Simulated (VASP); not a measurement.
Y (slab)

```
Y
1.0
     3.65648    0.00000    0.00000
     0.00000    5.67401    0.00000
     0.00000    0.00000   18.22214
Y
4
Direct
  0.00000 0.75000 0.38415
  0.50000 0.25000 0.44207
  0.50000 0.75000 0.54261
  0.00000 0.25000 0.60356
```

These are results of Kohn-Sham DFT of a periodic cell, PBE, VASP PAW PBE potentials, recommended in VASP 6.6.1, not measurements.

Core electrons are frozen (PAW), and the valence fields are smoothed inside the atomic spheres.

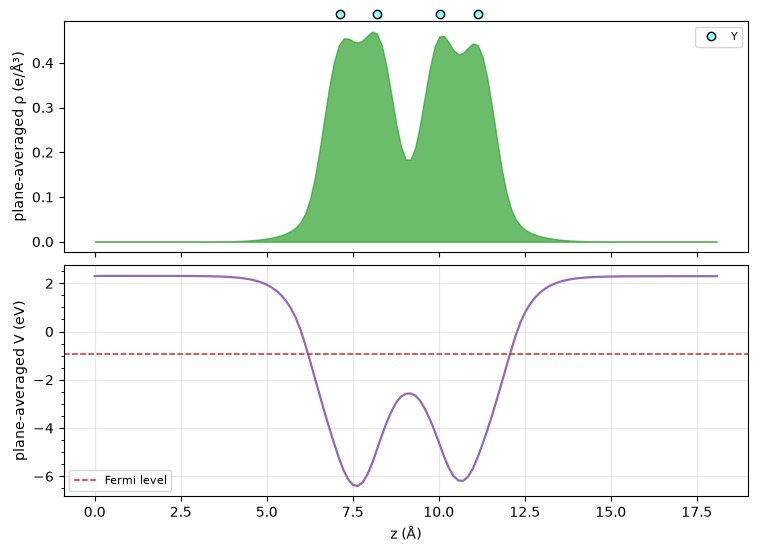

Figure 1. Plane average of the electrostatic potential energy of an electron and of the valence electron density across the slab. Circles mark the heights of the atoms.

Q: How far above the Fermi level of the calculation is the vacuum level?

A: 3.2 eV.

Q: How thick is the slab, and how wide the vacuum?

A: The outermost nuclei are 4.0 Å apart, in 4 atomic planes; the rest of the cell's height, 14.2 Å, is vacuum.

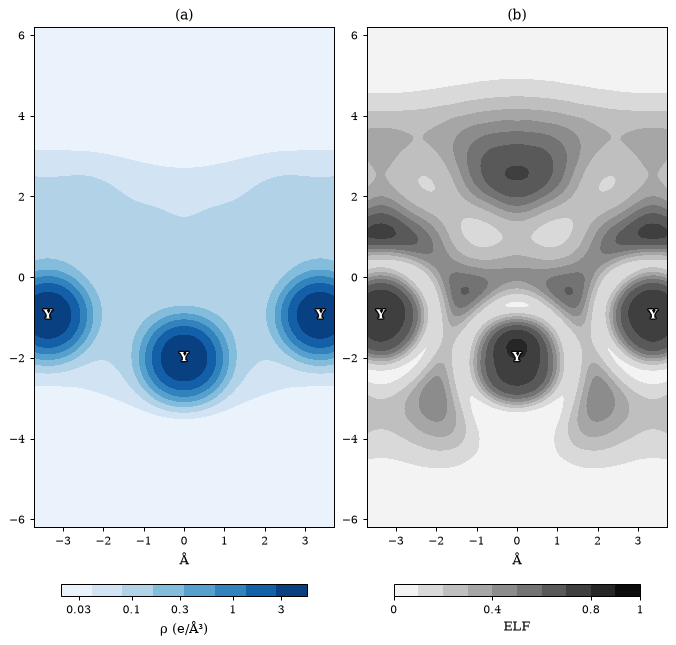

Figure 2. (a) valence pseudo-density; (b) ELF on the (11̄0) plane of the calculation cell, a cut from vacuum to vacuum.

Q: Read the bonding off the picture.

A: The plane passes through Y nuclei.
Y–Y (3.54 Å): ρ at the midpoint is about 0.11 e/Å³; the ELF is about 0.25 at the midpoint (no localised pair shows between them).
The density dies away to nearly zero in the vacuum.
The features right at Y lie inside the PAW spheres, where the map follows smoothed inner orbitals and isn't to be read closely.

Timing: the PBE single point behind this (4 atoms in its input) took 5 min on one MPI rank of Intel Xeon 6975P-C (Granite Rapids). Command: `mpirun -np 1 vasp_std > vasp.out`. The host was shared, so the time is rough.
